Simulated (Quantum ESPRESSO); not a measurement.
# Energy of FeO along an even scaling of the cell

System: FeO (I4/mmm, 2 atoms in the cell).
Method: Kohn-Sham DFT of a periodic cell, LDA, PseudoDojo 0.4.1 SR LDA standard, spin-polarised (Quantum ESPRESSO 7.5).

The 7 runs differ only in the geometry, by an even scaling of the cell at fixed fractional positions. The structure derives from a Materials Project entry.

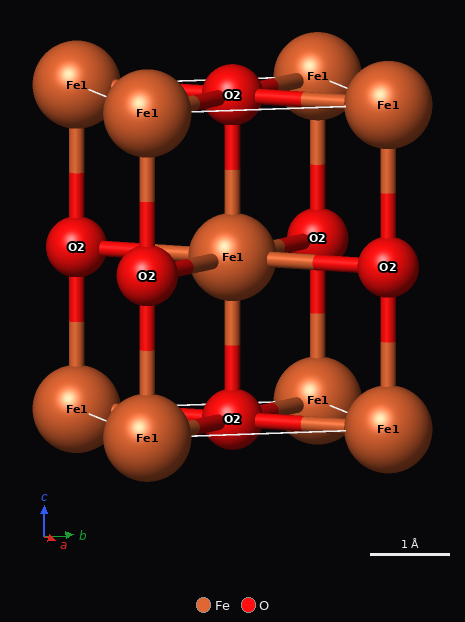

Figure 1. The structure of run 4 (ball-and-stick view of the cell 2 times as large as that of the calculation, set on its symmetry axes, seen slightly off an axis; atoms are numbered from 1 in the order of the input).

### Input of run 4
```
&CONTROL
  calculation = 'scf'
  prefix = 'pwscf'
  outdir = './tmp'
  pseudo_dir = './pseudo'
  tprnfor = .true.
  tstress = .true.
  disk_io = 'nowf'
/
&SYSTEM
  ibrav = 0
  nat = 2
  ntyp = 2
  ecutwfc = 90
  nbnd = 21
  occupations = 'smearing'
  smearing = 'fd'
  degauss = 0.00367493
  nspin = 2
  starting_magnetization(1) = 0.1875
  starting_magnetization(2) = 0
/
&ELECTRONS
  conv_thr = 4d-10
  electron_maxstep = 120
  mixing_beta = 0.3
/
ATOMIC_SPECIES
Fe    55.8450 Fe.upf
O     15.9990 O.upf
CELL_PARAMETERS angstrom
  -1.6021034130    1.6021034130    2.0833922500
   1.6021034130   -1.6021034130    2.0833922500
   1.6021034130    1.6021034130   -2.0833922500
ATOMIC_POSITIONS crystal
Fe     0.0000000000    0.0000000000    0.0000000000
O      0.5000000000    0.5000000000    0.0000000000
K_POINTS automatic
10 10 10 0 0 0
```

Command:
```bash
OMP_NUM_THREADS=1 pw.x -in pw.in > pw.out
```

Run 5 differs from it as follows:
```diff
-  -1.6021034130    1.6021034130    2.0833922500
-   1.6021034130   -1.6021034130    2.0833922500
-   1.6021034130    1.6021034130   -2.0833922500
+  -1.6127136786    1.6127136786    2.0971899518
+   1.6127136786   -1.6127136786    2.0971899518
+   1.6127136786    1.6127136786   -2.0971899518
```

### Results, with one run withheld

```csv
run,volume per atom (Å³),"free energy per atom, from the lowest run given (meV)",pressure (GPa)
1,10.053,0.00,−14.69
2,10.267,21.60,−17.78
3,10.481,47.10,−20.52
4,10.695,76.06,−22.97
5,10.909,?,?
6,11.123,142.83,−27.02
7,11.337,179.93,−28.67
```

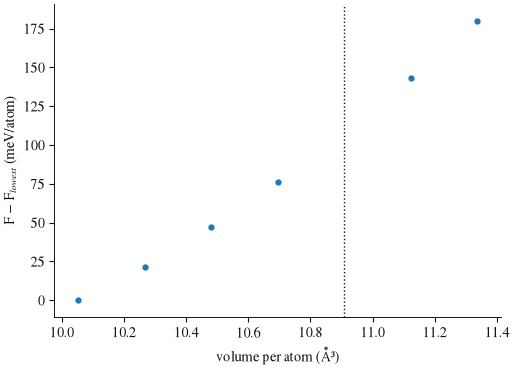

Figure 2. Free energy per atom of the runs given; the dotted line marks run 5.

Fit the runs given and predict run 5.

A cubic polynomial in V^(−2/3) (the Birch–Murnaghan form), fitted to the 6 runs given, misses them by at most 0.01 meV per atom. With x = V^(−2/3) − 0.20667 Å⁻², it reads F = 68.8 − 10762 x + 2.7023e+05 x² + 2.0417e+05 x³ (meV per atom). At run 5 it gives 108.09 meV per atom, and the run itself gives 108.09. The slope of the fit gives a pressure −dF/dV of −25.03 GPa there, and the run prints −25.13 GPa. The two needn't agree exactly: the fit is approximate, and the printed stress carries an error of its own. The fit has no minimum inside this range.

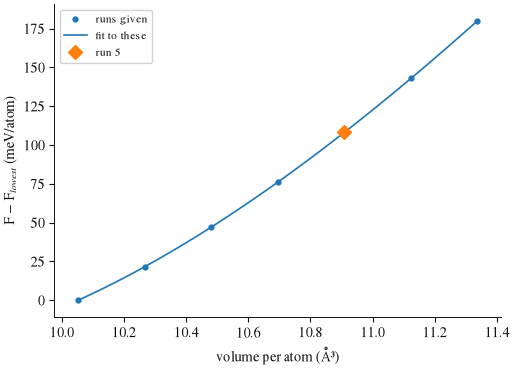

Figure 3. The fit and the withheld run.

### Some lines of the output (run 5)
```
[...]
     total energy              =    -283.43793071 Ry
     total energy              =    -283.44189085 Ry
     total energy              =    -283.44231725 Ry
     total energy              =    -283.44234269 Ry
     total energy              =    -283.44234812 Ry
     total energy              =    -283.44234936 Ry
     total energy              =    -283.44234959 Ry
     total energy              =    -283.44234962 Ry
     total energy              =    -283.44234963 Ry
     the Fermi energy is    12.6141 ev
!    total energy              =    -283.44234963 Ry
     The total energy is F=E-TS. E is the sum of the following terms:
     Computing stress (Cartesian axis) and pressure
          total   stress  (Ry/bohr**3)                   (kbar)     P=     -251.26
```

Time and hardware: 7 timed runs behind this (LDA single point; inputs of 2 atoms) took 2 to 2.3 min of wall time each (median 2.1 min), on one thread of Arm Neoverse V2. The hosts were shared, so the times are rough.
